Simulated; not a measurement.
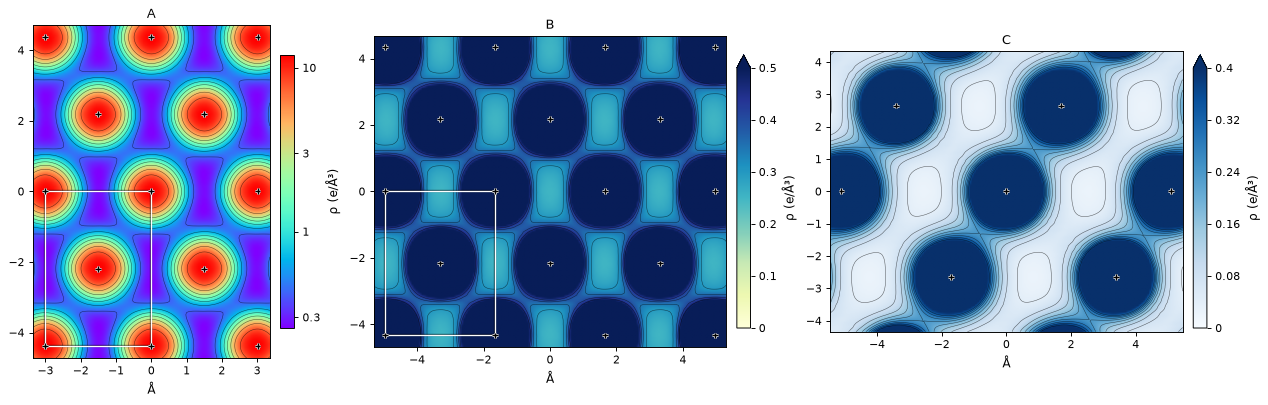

The valence charge density (pseudo) of 3 systems, each on a plane through atoms (crosses mark nuclei in the plane).

All numbers below come from DFT PBEsol, scalar-relativistic, plane waves, PAW.

System 1: BiTe, the (110) plane of the conventional cell. Space group R-3m; a structure from a database of computed crystals, not necessarily the ambient phase; changed on purpose from its base cell (strain -0.050 along x and y, +0.025 along z, atoms carried along); computed pressure about 2 GPa in this cell; computed without spin polarisation.

```xyz
6
Lattice="4.6031 0.0000 0.0000 -2.3016 3.9864 0.0000 0.0000 0.0000 10.2007" Properties=species:S:1:pos:R:3 pbc="T T T"
Bi    0.0000    2.6576    1.7001
Bi    0.0000    0.0000    5.1003
Bi    2.3016    1.3288    8.5005
Te    0.0000    0.0000    0.0000
Te    2.3016    1.3288    3.4002
Te    0.0000    2.6576    6.8005
```

System 2: Ta, the (101̄) plane of the conventional cell. Space group I4/mmm; changed on purpose from its base cell (strain -0.1500 x Voigt [0, 0, 1, 0, 0, 0], atoms carried along); computed pressure about 42 GPa in this cell; computed without spin polarisation.

System 3: Pt, the (011̄) plane of the conventional cell. Space group I4/mmm; a structure from a database of computed crystals, not necessarily the ambient phase; changed on purpose from its base cell (strain -0.050 along x and y, +0.000 along z, atoms carried along); computed pressure about 18 GPa in this cell.

```yaml
crystal:
  lattice:
    - [3.01002, 0.00000, 0.00000]
    - [0.00000, 3.01002, 0.00000]
    - [0.00000, 0.00000, 3.16844]
  atoms:
    - { symbol: Pt, position: [0.00000, 0.00000, 0.00000] }
    - { symbol: Pt, position: [0.50000, 0.50000, 0.50000] }
```

**Match each panel to its system.**

Panel A is system 3, Pt: the plane holds Pt. Pt–Pt (2.65 Å): ρ at the midpoint is about 0.46 e/Å³. Panel B is system 2, Ta: the plane holds Ta. Ta–Ta (2.72 Å): ρ at the midpoint is about 0.38 e/Å³. Panel C is system 1, BiTe: the plane holds Bi and Te. Bi–Te (3.15 Å): the density is about 0.24 e/Å³ at the midpoint.

Timing: 3 timed runs behind this (PBEsol single point) needed 14 to 30 s of wall time each, on one thread of Intel Xeon at 2.5 GHz (Skylake/Cascade Lake). Launch command: `dft run input.yaml --threads 1 --pin off --max-ram 2560MiB --backend cpu --events-out ev --progress --plain --runs-dir out`. The hosts were shared with other jobs. The program was a development build.
